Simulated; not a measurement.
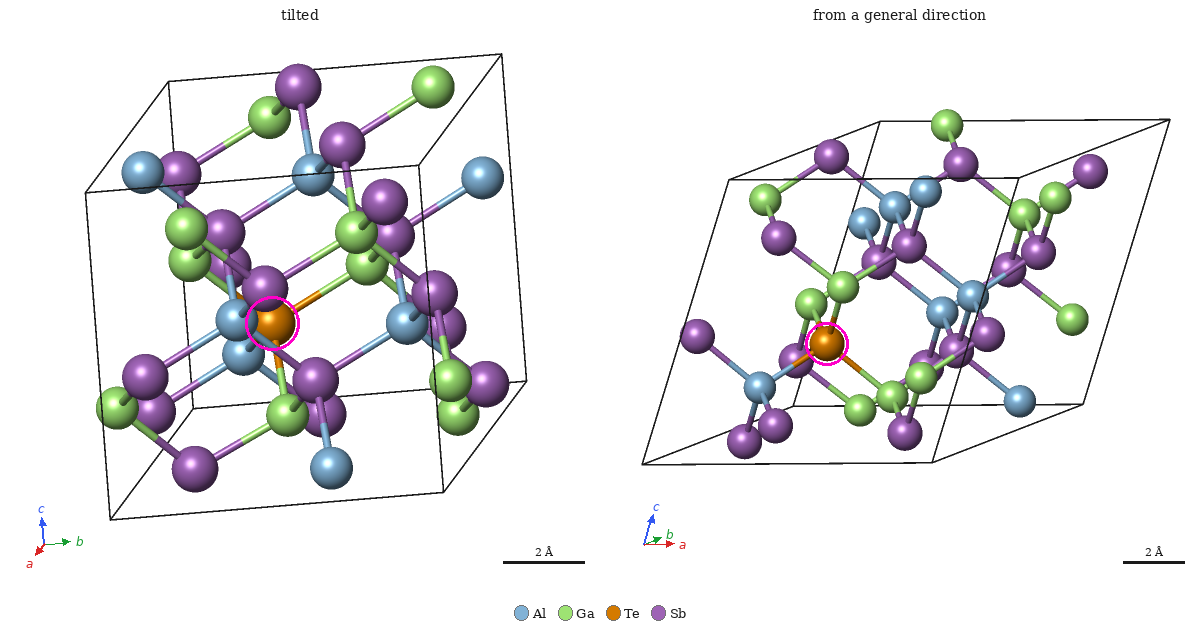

This ball-and-stick model is shown slightly off an axis and from a general direction. The parallelepiped is the supercell. The host is AlGaSb₂, in a cell of 28 sites, and the cell is neutral. A ring marks the defect's site.

Name the defect and give its surroundings.

Answer. Tellurium on an antimony site (a substitutional impurity). It is bonded to three Ga and one Al in a tetrahedral arrangement (about 2.8 Å to Ga, 2.7 Å to Al).

Level of theory and settings: DFT PBE, scalar-relativistic, plane waves, PAW, plane waves up to 420 eV, a 2×2×2 sampling of the Brillouin zone, Gaussian smearing of 0.02 eV, collinear spins.

Is there a net spin in the supercell?

Answer. Yes, a net moment of 0.4 μB per cell in this solution.

The atoms were relaxed in the host's cell with DFT PBE, scalar-relativistic, plane waves, PAW.

Time and hardware: the PBE relaxation behind this (28 atoms in its input) needed 2.9 min of wall time on 4 threads of Intel Xeon Platinum 8488C (Sapphire Rapids), with a peak memory of 3.3 GiB. The machine was shared with other jobs. The program was a development build.
